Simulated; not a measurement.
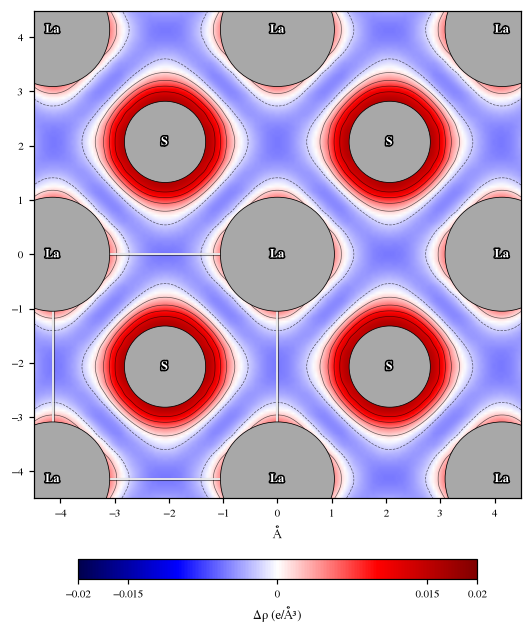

LaS. Difference of the valence pseudo-densities of two functionals at the same geometry, on the (011) plane of the calculation cell: BLYP less LDA.

Both computed with an electronic-structure code (plane waves, PAW), on the same k-point mesh. Grey discs cover the atomic cores.

```cif
data_structure
_symmetry_space_group_name_H-M 'P 1'
_symmetry_Int_Tables_number 1
_cell_length_a 4.1394
_cell_length_b 4.1394
_cell_length_c 4.1394
_cell_angle_alpha 60.000
_cell_angle_beta 60.000
_cell_angle_gamma 60.000
_cell_volume 50.15
loop_
_atom_site_label
_atom_site_type_symbol
_atom_site_fract_x
_atom_site_fract_y
_atom_site_fract_z
_atom_site_occupancy
La1 La 0.00000 0.00000 0.00000 1
S1 S 0.50000 0.50000 0.50000 1
```

Where does the change of functional move the electrons?

Against LDA, BLYP gives more density around S (+0.013 e/Å³ on average at 0.9 Å from the nucleus) and a change of −0.004 e/Å³ at the midpoint of La–S.

Wall times with 2 atoms in the input: LDA single point, 1 s; BLYP+D3(BJ) single point, 1.1 s. They ran on 2 threads of Arm Neoverse V1. Each time covers all that its run computed. The hosts were shared with other jobs. The program was a development build.
